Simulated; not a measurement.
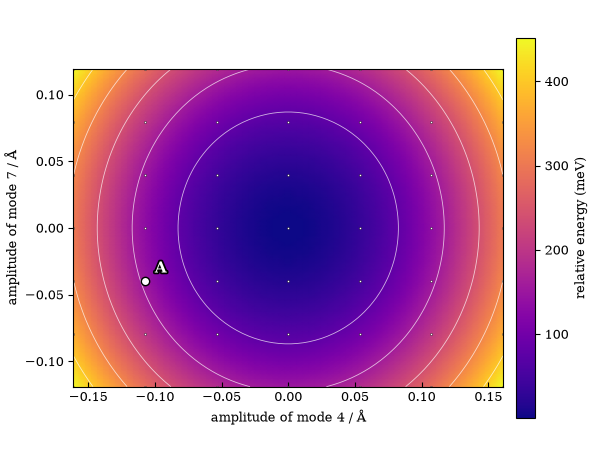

Si2Mo (I4/mmm, No. 139; 3 atoms in the cell). 
- The energy is mapped over two normal modes frozen in (zone-centre modes of the 3-atom cell of this scan).
- Coordinates scanned: (1) amplitude of mode 4 (267 cm⁻¹), largest displacement; (2) amplitude of mode 7 (320 cm⁻¹), largest displacement.
- Nothing is relaxed (the cell and all other modes fixed).
- The scan uses a 7 × 7 grid; 16 points were computed and 33 follow by symmetry.
- Points are written as (first, second).
- All energies are given in meV per cell relative to the lowest grid point.
- The calculation used DFT PBE, scalar-relativistic, plane waves, PAW. Settings: cutoff 420 eV, k-mesh 18×18×18, gaussian smearing 0.15 eV, no spin polarisation.

The picture shows a smooth colour map with a few white contour lines, dots at the grid points, the point A. Between grid points the surface is interpolated.

**Which way does the force act at A, and how strong is it?**

A, at (−0.107 Å, −0.040 Å), is not a stationary point. The computed force is 2500 meV for each Å towards larger values of the first coordinate and 840 meV for each Å towards larger values of the second coordinate.

PAW datasets: the set soft_1.

Cost: the run behind this (3 atoms in its input) took 8.8 min of wall time on 2 threads of Arm Neoverse V2. Command: `dft run input.yaml --threads 2 --pin off --max-ram 4096MiB --backend cpu --events-out ev --progress --plain --runs-dir out`. The host was shared, so the time is rough. The program was a development build.
